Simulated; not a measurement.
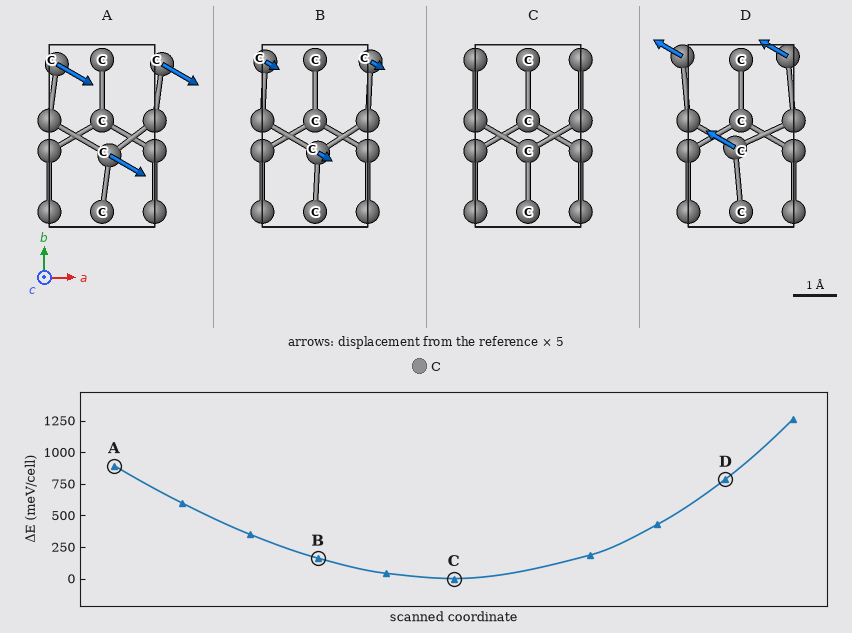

A scan of solid C (Fmmm) along one coordinate. The picture is a ball-and-stick view of the conventional cell (2 times the calculation's cell), seen along the c axis. Blue arrows: displacements from the reference. Lengths and directions refer to the drawn axes.

Theory: DFT PBE+D3(BJ), scalar-relativistic, plane waves, PAW. Settings: plane-wave cutoff 420 eV; k-point mesh 22 × 22 × 8; occupations gaussian; smearing width 0.15 eV; no spin polarisation. Energies (free energies at the smearing named) are counted from the relaxed crystal.

Question: Which coordinate changes from frame to frame?

Answer: A C atom (one in each cell of 4 atoms) is moved towards the nearest copy of atom 4 (C) at 1.423 Å, all else fixed. In the frames the displacement is −0.20 Å (A), −0.08 Å (B), 0.00 Å (C), 0.16 Å (D). The lowest computed point lies at the displacement 0.00 Å (0 meV/cell). The end points stand at 893 meV/cell (−0.20 Å) and 1263 meV/cell (0.20 Å). A fit over the points gives a curvature at zero of about 54 eV/Å². The well is lopsided: at ±0.20 Å the energy is 1.4 times higher on the positive side. At the highest point the shortest interatomic distance is 1.22 Å, against 1.42 Å in the reference. The distortion takes the space group from Fmmm to Pm.

Run times: 10 of the runs behind this (PBE+D3(BJ) single point; inputs of 4 atoms) needed 8.2 to 25 s of wall time each (median 17 s), on one thread of AMD EPYC 9R45 (Zen 5). Launch command: `dft run input.yaml --threads 1 --pin off --max-ram 2560MiB --backend cpu --events-out ev --progress --plain --runs-dir out`. The hosts were shared, so the times are rough. The program was a development build.
